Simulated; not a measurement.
Given this structure:

```
Te Mo
1.0
     3.55666    0.00000    0.00000
    -1.77833    3.08016    0.00000
     0.00000    0.00000   14.41172
Te Mo
4 2
Direct
  0.33333 0.66667 0.62472
  0.66667 0.33333 0.12472
  0.66667 0.33333 0.37528
  0.33333 0.66667 0.87528
  0.33333 0.66667 0.25000
  0.66667 0.33333 0.75000
```

Describe what this structure looks like.

Answer. Its composition is Te2Mo. It belongs to space group P6_3/mmc (No. 194) and has a primitive hexagonal lattice. The prototype is 2H molybdenite (MoS₂) type. With Z = 2, the cell contains 4 Te, 2 Mo. Te is linked to three Mo in a trigonal pyramidal arrangement at 2.73 Å. About every Mo there are six Te in a trigonal prismatic arrangement at 2.73 Å. The contacts within bonding distance build Te2Mo layers parallel to (001).

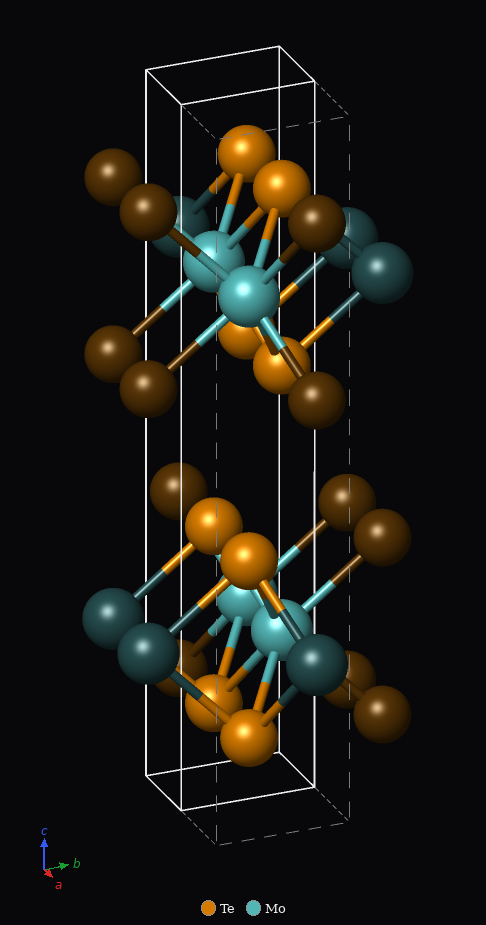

This ball-and-stick model is shown slightly off an axis. The structure is repeated 2×1×1 times; solid lines mark one conventional unit cell. Atoms just outside the outline that bond to atoms inside are added, in fainter colours.

It derives from a structure listed in the Materials Project. Later steps of the study changed the cell or its atoms. The atoms were relaxed in a fixed cell with DFT PBE, scalar-relativistic, plane waves, PAW.

The PBE relaxation behind this (6 atoms in its input) took 58 s of wall time on one thread of Intel Xeon Platinum 8375C (Ice Lake), with a peak memory of 0.62 GiB. Command: `dft run input.yaml --threads 1 --pin off --max-ram 2560MiB --backend cpu --events-out ev --progress --plain --runs-dir out`. The host was shared, and the program was a development build.
